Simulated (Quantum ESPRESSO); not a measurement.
Run report: W, single-point calculation (part 3 of 3)

W (Pbcm, 4 atoms in the cell); Kohn-Sham DFT of a periodic cell, PBEsol, GBRV 1.5 PBEsol, no spin polarisation (Quantum ESPRESSO 7.5); cutoff 761.92 eV, 9×6×6 k-mesh, fermi-dirac of 0.05 eV. The structure derives from a Materials Project entry. The volume is scaled by 0.96.

Geometry of the input (Å; fractional positions):
```
2.7717  0.0000  0.0000
0.0000  4.7981  0.0000
0.0000  0.0000  4.8572
W  0.7932  0.9368  0.7500
W  0.2068  0.4368  0.7500
W  0.2068  0.0632  0.2500
W  0.7932  0.5632  0.2500
```

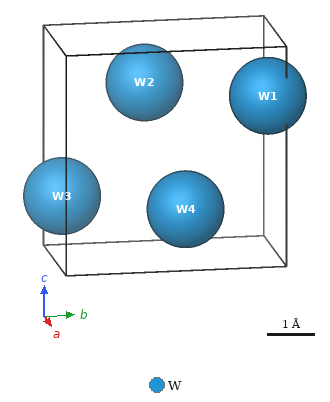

The structure as given in the input (spheres-only view of the cell of the calculation, seen slightly off an axis; atoms are numbered from 1 in the order of the input). An atom can appear more than once, as a periodic image.

The program's output, continued
```
   -51.9487 -51.9487 -51.8926 -51.8926 -16.5765 -16.5765 -16.4430 -16.4430
   -16.3315 -16.3315 -15.9437 -15.9437 -15.8196 -15.8196 -15.7910 -15.7910
    15.9223  15.9223  17.8885  17.8885  18.3063  18.3063  19.2193  19.2193
    20.0596  20.0596  20.6239  20.6239  22.0466  22.0466  22.9546  22.9546
    25.0595  25.0595  25.5743  25.5743  26.2616  26.2616

          k = 0.2222-0.2888 0.1902 (  3092 PWs)   bands (ev):

   -51.9369 -51.9369 -51.9045 -51.9045 -16.5748 -16.5748 -16.4817 -16.4817
   -16.2104 -16.2104 -16.0018 -16.0018 -15.8324 -15.8324 -15.8056 -15.8056
    16.2214  16.2214  17.3066  17.3066  18.6213  18.6213  19.4022  19.4022
    19.8645  19.8645  20.3964  20.3964  22.1678  22.1678  23.8274  23.8274
    24.2914  24.2914  25.8237  25.8237  26.3191  26.3191

          k = 0.2222-0.2888-0.2853 (  3100 PWs)   bands (ev):

   -51.9207 -51.9207 -51.9207 -51.9207 -16.5359 -16.5359 -16.5359 -16.5359
   -16.0900 -16.0900 -16.0900 -16.0900 -15.8278 -15.8278 -15.8278 -15.8278
    16.7029  16.7029  16.7029  16.7029  19.1147  19.1147  19.1147  19.1147
    19.9937  19.9937  19.9937  19.9937  22.9398  22.9398  22.9398  22.9398
    25.5256  25.5256  25.5257  25.5257  26.3300  26.3300

          k = 0.3333 0.0000 0.0000 (  3076 PWs)   bands (ev):

   -51.9740 -51.9077 -51.8814 -51.8496 -16.6468 -16.5997 -16.5128 -16.4560
   -16.3316 -16.2955 -16.2780 -16.2658 -15.9345 -15.8222 -15.7879 -15.7188
    15.4017  17.4032  18.2671  18.3822  18.7928  18.8694  19.0335  19.6944
    19.8089  20.3999  20.4293  20.8020  21.5095  22.1040  22.6547  24.1296
    24.5033  24.8466  24.9623  25.6231  25.6855  29.2516

          k = 0.3333 0.0000 0.0951 (  3080 PWs)   bands (ev):

   -51.9696 -51.9121 -51.8793 -51.8517 -16.6431 -16.5976 -16.5419 -16.5053
   -16.3389 -16.3224 -16.2632 -16.1650 -15.9154 -15.8484 -15.7797 -15.7248
    15.5451  17.5402  18.2462  18.3703  18.4201  18.7085  18.8368  19.6104
    20.0185  20.0641  20.5191  20.7415  22.1124  22.1158  22.4358  24.2120
    24.4304  24.9501  24.9713  25.6657  25.9630  28.8755

          k = 0.3333 0.0000 0.1902 (  3084 PWs)   bands (ev):

   -51.9575 -51.9243 -51.8735 -51.8576 -16.6510 -16.6032 -16.5709 -16.5226
   -16.3981 -16.3935 -16.1470 -16.0310 -15.9102 -15.8981 -15.7723 -15.7406
    15.9696  17.3934  18.0797  18.1774  18.2431  18.6500  18.7140  19.4558
    19.5557  20.1700  20.3753  20.7153  22.1846  22.6531  22.9276  23.2736
    24.8113  24.9004  25.5486  25.9032  26.5129  27.4894

          k = 0.3333 0.0000-0.2853 (  3084 PWs)   bands (ev):

   -51.9409 -51.9409 -51.8655 -51.8655 -16.6477 -16.6477 -16.5158 -16.5158
   -16.4462 -16.4462 -16.0173 -16.0173 -15.9311 -15.9311 -15.7592 -15.7592
    16.6337  16.6337  18.0392  18.0392  18.5016  18.5016  19.0368  19.0368
    19.6997  19.6997  20.5725  20.5725  22.4762  22.4762  23.1567  23.1567
    25.0455  25.0455  25.8957  25.8957  26.6477  26.6477

          k = 0.3333 0.0963 0.0000 (  3075 PWs)   bands (ev):

   -51.9681 -51.9035 -51.8882 -51.8530 -16.6833 -16.5847 -16.5812 -16.4160
   -16.3517 -16.2959 -16.2829 -16.1893 -15.9194 -15.8260 -15.8149 -15.6966
    15.4985  17.4343  17.5359  18.3031  18.6036  18.6887  19.2270  19.7263
    19.7955  20.1676  20.6485  20.9179  21.8350  22.3768  22.3934  24.3424
    24.4654  25.0309  25.0393  25.9696  26.0946  29.4369

          k = 0.3333 0.0963 0.0951 (  3078 PWs)   bands (ev):

   -51.9638 -51.9079 -51.8858 -51.8554 -16.6861 -16.6286 -16.5973 -16.4104
   -16.3300 -16.3048 -16.2731 -16.1451 -15.9033 -15.8479 -15.8077 -15.7038
    15.6012  17.3787  17.5842  18.2264  18.3121  18.7367  19.0120  19.4892
    19.9663  20.3935  20.5418  20.8857  22.0590  22.3225  22.7451  24.3563
    24.4623  24.7579  25.1057  25.9131  26.4146  29.0202

          k = 0.3333 0.0963 0.1902 (  3080 PWs)   bands (ev):

   -51.9521 -51.9198 -51.8794 -51.8618 -16.6985 -16.6872 -16.5918 -16.4654
   -16.3541 -16.3064 -16.1748 -16.0309 -15.9167 -15.8920 -15.7870 -15.7257
    15.9267  17.1380  17.4256  17.7594  18.2867  18.9244  19.0544  19.2332
    19.9829  20.2498  20.5378  20.7657  22.3571  22.7442  23.2623  23.4270
    24.6655  25.0638  25.6507  25.7142  26.8713  27.4275

          k = 0.3333 0.0963-0.2853 (  3086 PWs)   bands (ev):

   -51.9359 -51.9359 -51.8706 -51.8706 -16.7085 -16.7085 -16.5404 -16.5404
   -16.3429 -16.3429 -16.0320 -16.0320 -15.9327 -15.9327 -15.7568 -15.7568
    16.4822  16.4822  17.4626  17.4626  18.6433  18.6433  19.1999  19.1999
    20.1973  20.1973  20.4419  20.4419  22.7112  22.7112  23.2778  23.2778
    25.2286  25.2286  25.7945  25.7945  26.6403  26.6403

          k = 0.3333 0.1926 0.0000 (  3082 PWs)   bands (ev):

   -51.9519 -51.9059 -51.8923 -51.8629 -16.7029 -16.6104 -16.5420 -16.5290
   -16.4341 -16.3680 -16.1375 -15.9942 -15.8882 -15.8682 -15.8379 -15.7144
    15.8318  17.0392  17.5512  17.5899  17.8661  18.1839  19.3786  19.7086
    19.8579  20.6581  20.6733  21.2536  21.3993  21.9982  23.7339  24.4260
    25.1803  25.3868  25.5103  26.2695  26.6490  28.4340

          k = 0.3333 0.1926 0.0951 (  3087 PWs)   bands (ev):

   -51.9479 -51.9031 -51.8963 -51.8658 -16.7194 -16.6524 -16.6239 -16.4962
   -16.3656 -16.2991 -16.1521 -15.9951 -15.8827 -15.8783 -15.8341 -15.7239
    15.8327  16.9317  17.1440  17.7530  18.1342  18.2470  19.0451  19.1695
    20.5546  20.6666  20.8183  20.9788  21.9520  22.1951  23.8992  24.5668
    24.9068  24.9788  25.3884  26.2044  26.9121  28.5887

          k = 0.3333 0.1926 0.1902 (  3089 PWs)   bands (ev):

   -51.9371 -51.9073 -51.8952 -51.8737 -16.7474 -16.7089 -16.6545 -16.5592
   -16.2098 -16.2019 -16.1683 -15.9783 -15.9405 -15.8803 -15.8157 -15.7499
    15.9507  16.7136  16.8640  17.2670  18.2394  18.4892  18.8826  19.3825
    20.1111  20.8454  21.1008  21.3574  22.5162  22.7552  23.8526  24.1117
    24.7015  25.1413  25.5394  26.0196  27.3107  27.4066

          k = 0.3333 0.1926-0.2853 (  3108 PWs)   bands (ev):

   -51.9222 -51.9222 -51.8845 -51.8845 -16.7459 -16.7459 -16.6256 -16.6256
   -16.1743 -16.1743 -16.0523 -16.0523 -15.9230 -15.9230 -15.7843 -15.7843
    16.3168  16.3168  16.8429  16.8429  18.5334  18.5334  18.9815  18.9815
    20.7500  20.7500  21.1405  21.1405  23.1101  23.1101  23.4452  23.4452
    25.6230  25.6230  25.8090  25.8090  26.5031  26.5031

          k = 0.3333-0.2888 0.0000 (  3102 PWs)   bands (ev):

   -51.9293 -51.9293 -51.8773 -51.8773 -16.6549 -16.6549 -16.5479 -16.5479
   -16.4529 -16.4529 -15.9777 -15.9777 -15.8589 -15.8589 -15.8175 -15.8175
    16.4480  16.4480  17.3591  17.3591  17.7985  17.7985  19.5239  19.5239
    20.2427  20.2427  21.0719  21.0719  21.6876  21.6876  24.2942  24.2942
    26.0521  26.0521  26.2400  26.2400  26.8800  26.8800

          k = 0.3333-0.2888 0.0951 (  3090 PWs)   bands (ev):

   -51.9258 -51.9258 -51.8808 -51.8808 -16.6896 -16.6896 -16.5960 -16.5960
   -16.3525 -16.3525 -15.9883 -15.9883 -15.8563 -15.8563 -15.8250 -15.8250
    16.3136  16.3136  17.2321  17.2321  18.0929  18.0929  19.0325  19.0325
    20.7579  20.7579  21.0357  21.0357  21.9824  21.9824  24.4049  24.4049
    25.3943  25.3943  26.4158  26.4158  27.0350  27.0350

          k = 0.3333-0.2888 0.1902 (  3086 PWs)   bands (ev):

   -51.9163 -51.9163 -51.8904 -51.8904 -16.7242 -16.7242 -16.6590 -16.6590
   -16.2015 -16.2015 -16.0137 -16.0137 -15.8616 -15.8616 -15.8435 -15.8435
    16.2201  16.2201  16.8933  16.8933  18.2619  18.2619  18.9316  18.9316
    20.8170  20.8170  21.5106  21.5106  22.6022  22.6022  24.3168  24.3168
    24.8574  24.8574  26.7005  26.7005  27.0497  27.0497

          k = 0.3333-0.2888-0.2853 (  3080 PWs)   bands (ev):

   -51.9034 -51.9034 -51.9034 -51.9034 -16.7110 -16.7110 -16.7110 -16.7110
   -16.0780 -16.0780 -16.0780 -16.0780 -15.8617 -15.8617 -15.8617 -15.8617
    16.4318  16.4318  16.4318  16.4318  18.6157  18.6157  18.6157  18.6157
    21.3170  21.3170  21.3170  21.3170  23.3595  23.3595  23.3595  23.3595
    25.9776  25.9776  25.9776  25.9776  27.0373  27.0373

          k = 0.4444 0.0000 0.0000 (  3074 PWs)   bands (ev):

   -51.9489 -51.8937 -51.8727 -51.8521 -16.6048 -16.5395 -16.5150 -16.4971
   -16.4931 -16.4823 -16.3310 -16.1921 -16.0045 -15.8767 -15.8614 -15.7956
    16.8925  17.3076  17.9194  18.5913  18.5984  18.6019  19.3105  19.3680
    19.7358  19.9131  20.4248  20.5501  21.9370  21.9856  22.1493  24.9042
    24.9110  25.1961  25.6209  25.6464  27.4435  29.8958

          k = 0.4444 0.0000 0.0951 (  3081 PWs)   bands (ev):

   -51.9453 -51.8975 -51.8714 -51.8535 -16.6150 -16.6063 -16.5767 -16.5359
   -16.5166 -16.3498 -16.3382 -16.1202 -15.9748 -15.9041 -15.8454 -15.8027
    16.8854  17.2971  17.9509  18.0579  18.2309  19.0082  19.1947  19.3597
    19.8931  19.9245  20.4718  20.7105  21.6746  22.0439  22.5245  24.2717
    25.2637  25.3499  25.6472  26.2829  27.5378  29.4728

          k = 0.4444 0.0000 0.1902 (  3086 PWs)   bands (ev):

   -51.9352 -51.9076 -51.8676 -51.8572 -16.6613 -16.6580 -16.6423 -16.5948
   -16.5002 -16.3903 -16.1747 -16.0070 -15.9469 -15.9321 -15.8431 -15.8203
    16.9091  17.1849  17.6492  17.6601  18.2237  18.9718  19.1934  19.3331
    19.8391  20.0085  20.2748  20.9374  22.0100  22.1556  23.2134  23.3543
    24.8358  26.1309  26.4499  27.1361  27.6502  28.1809

          k = 0.4444 0.0000-0.2853 (  3078 PWs)   bands (ev):

   -51.9214 -51.9214 -51.8624 -51.8624 -16.6812 -16.6812 -16.6447 -16.6447
   -16.4476 -16.4476 -16.0339 -16.0339 -15.9364 -15.9364 -15.8380 -15.8380
    17.0155  17.0155  17.4788  17.4788  18.6336  18.6336  19.2359  19.2359
    19.7970  19.7970  20.7078  20.7078  22.4532  22.4532  22.9505  22.9505
    25.7498  25.7498  26.9257  26.9257  27.8136  27.8136

          k = 0.4444 0.0963 0.0000 (  3079 PWs)   bands (ev):

   -51.9442 -51.8907 -51.8786 -51.8542 -16.7259 -16.6143 -16.5966 -16.5167
   -16.4774 -16.3458 -16.2241 -16.1796 -15.9832 -15.8856 -15.8666 -15.7612
    16.7469  17.2741  17.2834  17.9666  18.2754  18.3957  19.2779  19.7404
    20.0747  20.1622  20.6251  20.6970  21.8156  21.8384  23.0245  25.1162
    25.5733  25.7265  25.8204  25.8521  27.4206  29.7960

          k = 0.4444 0.0963 0.0951 (  3081 PWs)   bands (ev):

   -51.9406 -51.8943 -51.8770 -51.8558 -16.7400 -16.6563 -16.6506 -16.5704
   -16.3581 -16.3519 -16.2373 -16.1195 -15.9569 -15.8907 -15.8704 -15.7673
    16.6134  17.0573  17.3424  17.9115  18.4383  18.5213  18.8673  19.1774
    20.1716  20.4668  20.7497  20.9866  21.8149  22.2951  23.1527  24.5117
    25.4693  25.7241  26.0519  26.3643  27.4879  29.4622

          k = 0.4444 0.0963 0.1902 (  3092 PWs)   bands (ev):

   -51.9308 -51.9041 -51.8725 -51.8603 -16.7657 -16.7219 -16.7001 -16.6347
   -16.3550 -16.2754 -16.1853 -16.0117 -15.9389 -15.9226 -15.8546 -15.7886
    16.5228  16.8568  17.2157  17.4725  18.1113  18.6989  18.9256  19.4662
    19.7879  20.6215  20.7410  21.2782  22.3447  22.9424  23.5208  23.6515
    25.0209  26.1521  26.6300  27.0497  27.4876  28.0844

          k = 0.4444 0.0963-0.2853 (  3100 PWs)   bands (ev):

   -51.9175 -51.9175 -51.8664 -51.8664 -16.7655 -16.7655 -16.6887 -16.6887
   -16.3214 -16.3214 -16.0390 -16.0390 -15.9365 -15.9365 -15.8225 -15.8225
    16.7184  16.7184  17.0268  17.0268  18.4683  18.4683  19.0956  19.0956
    20.6096  20.6096  20.7255  20.7255  23.1523  23.1523  23.2910  23.2910
    25.7442  25.7442  26.8391  26.8391  27.6775  27.6775

          k = 0.4444 0.1926 0.0000 (  3078 PWs)   bands (ev):

   -51.9310 -51.8935 -51.8823 -51.8609 -16.8078 -16.7223 -16.6889 -16.6058
   -16.4331 -16.2924 -16.1441 -15.9719 -15.9439 -15.9070 -15.8822 -15.7451
    16.5645  16.6940  17.1803  17.2872  17.4640  17.7851  19.7145  19.8381
    20.2699  20.3124  21.0837  21.2492  21.6256  21.6862  24.8475  25.6350
    26.1943  26.2375  26.7754  27.0269  27.3978  28.9340

          k = 0.4444 0.1926 0.0951 (  3089 PWs)   bands (ev):

   -51.9278 -51.8914 -51.8856 -51.8631 -16.8255 -16.7547 -16.7270 -16.6502
   -16.3425 -16.2458 -16.1452 -15.9787 -15.9223 -15.9105 -15.8796 -15.7546
    16.3054  16.6030  16.7530  17.2489  18.0518  18.2606  18.7972  18.9361
    20.5495  20.9111  21.4950  21.5777  21.8890  22.3548  24.7554  25.0767
    25.8090  26.4556  26.8333  27.0832  27.3441  28.8858

          k = 0.4444 0.1926 0.1902 (  3090 PWs)   bands (ev):

   -51.9189 -51.8945 -51.8854 -51.8691 -16.8512 -16.7958 -16.7900 -16.7218
   -16.1856 -16.1807 -16.1354 -15.9685 -15.9501 -15.9038 -15.8571 -15.7817
    16.1016  16.3152  16.6376  16.9171  18.1160  18.2154  18.5248  18.9276
    20.4220  21.4705  22.1552  22.2581  22.5479  23.2767  24.2503  24.4624
    25.5681  26.5261  26.9595  27.0279  27.2334  27.8102

          k = 0.4444 0.1926-0.2853 (  3086 PWs)   bands (ev):

   -51.9067 -51.9067 -51.8772 -51.8772 -16.8443 -16.8443 -16.7780 -16.7780
   -16.1454 -16.1454 -16.0439 -16.0439 -15.9255 -15.9255 -15.8198 -15.8198
    16.2626  16.2626  16.4483  16.4483  18.2490  18.2490  18.5700  18.5700
    21.3751  21.3751  22.1532  22.1532  23.4001  23.4001  24.2187  24.2187
    25.9707  25.9707  26.7443  26.7443  27.3520  27.3520

          k = 0.4444-0.2888 0.0000 (  3080 PWs)   bands (ev):

   -51.9127 -51.9127 -51.8713 -51.8713 -16.8033 -16.8033 -16.6827 -16.6827
   -16.3676 -16.3676 -15.9882 -15.9882 -15.9083 -15.9083 -15.8141 -15.8141
    16.5630  16.5630  16.9005  16.9005  17.4377  17.4377  20.0531  20.0531
    20.0831  20.0831  21.5084  21.5084  21.5397  21.5397  26.1266  26.1266
    26.5311  26.5311  27.2392  27.2392  27.8784  27.8784

          k = 0.4444-0.2888 0.0951 (  3092 PWs)   bands (ev):

   -51.9099 -51.9099 -51.8740 -51.8740 -16.8263 -16.8263 -16.7216 -16.7216
   -16.2982 -16.2982 -15.9938 -15.9938 -15.8971 -15.8971 -15.8233 -15.8233
    16.3005  16.3005  16.7158  16.7158  18.0024  18.0024  18.8414  18.8414
    20.9890  20.9890  21.6214  21.6214  22.2334  22.2334  25.5606  25.5606
    26.5785  26.5785  27.2651  27.2651  27.7838  27.7838

          k = 0.4444-0.2888 0.1902 (  3086 PWs)   bands (ev):

   -51.9023 -51.9023 -51.8816 -51.8816 -16.8554 -16.8554 -16.7919 -16.7919
   -16.1671 -16.1671 -16.0074 -16.0074 -15.8846 -15.8846 -15.8462 -15.8462
    16.0241  16.0241  16.5320  16.5320  18.0712  18.0712  18.5055  18.5055
    21.3589  21.3589  22.7046  22.7046  22.9899  22.9899  24.6507  24.6507
    26.4773  26.4773  27.2154  27.2154  27.4303  27.4303

          k = 0.4444-0.2888-0.2853 (  3088 PWs)   bands (ev):

   -51.8920 -51.8920 -51.8920 -51.8920 -16.8451 -16.8451 -16.8451 -16.8451
   -16.0583 -16.0583 -16.0583 -16.0583 -15.8710 -15.8710 -15.8710 -15.8710
    16.1494  16.1494  16.1494  16.1494  18.2426  18.2426  18.2426  18.2426
    22.3268  22.3268  22.3268  22.3268  23.9300  23.9300  23.9300  23.9300
    26.5857  26.5857  26.5857  26.5857  27.6173  27.6173

     the Fermi energy is    21.7151 ev

!    total energy              =    -636.03663649 Ry
     estimated scf accuracy    <          6.5E-10 Ry
     smearing contrib. (-TS)   =      -0.00194504 Ry
     internal energy E=F+TS    =    -636.03469145 Ry

     The total energy is F=E-TS. E is the sum of the following terms:
     one-electron contribution =     -63.99866107 Ry
     hartree contribution      =      64.99603520 Ry
     xc contribution           =    -164.09824085 Ry
     ewald contribution        =    -472.93382474 Ry

     convergence has been achieved in   8 iterations

     negative rho (up, down):  2.645E-01 0.000E+00

     Forces acting on atoms (cartesian axes, Ry/au):

     atom    1 type  1   force =    -0.00724412    0.00236534    0.00000000
     atom    2 type  1   force =     0.00724412    0.00236534    0.00000000
     atom    3 type  1   force =     0.00724412   -0.00236534    0.00000000
     atom    4 type  1   force =    -0.00724412   -0.00236534   -0.00000000

     Total force =     0.015241     Total SCF correction =     0.000011

     Computing stress (Cartesian axis) and pressure

     negative rho (up, down):  2.645E-01 0.000E+00
          total   stress  (Ry/bohr**3)                   (kbar)     P=        9.05
   0.00014423   0.00000000   0.00000000           21.22        0.00        0.00
   0.00000000   0.00006264   0.00000000            0.00        9.22        0.00
   0.00000000   0.00000000  -0.00002236            0.00        0.00       -3.29

=------------------------------------------------------------------------------=
   JOB DONE.
=------------------------------------------------------------------------------=
```

Results in brief

| quantity | value |
| --- | --- |
| outcome | converged |
| space group (tolerance 0.01 Å) | Pbcm (57) |
| electrons treated | 56 |
| free energy | −8653.7193 eV |
| Fermi energy | 21.715 eV |
| gap on the k-point mesh | none (metallic) |
| pressure | 0.90 GPa |
| largest force (length of the vector) | 0.196 eV/Å |
| hardware | 2 threads of Arm Neoverse V2, 24 GiB of memory available, shared host |
| wall time | 74 s (CPU time 2.5 min) |
| peak memory | 0.72 GiB |

Notes

Notes on the run: negative rho. Spin–orbit coupling is left out, which matters for W.
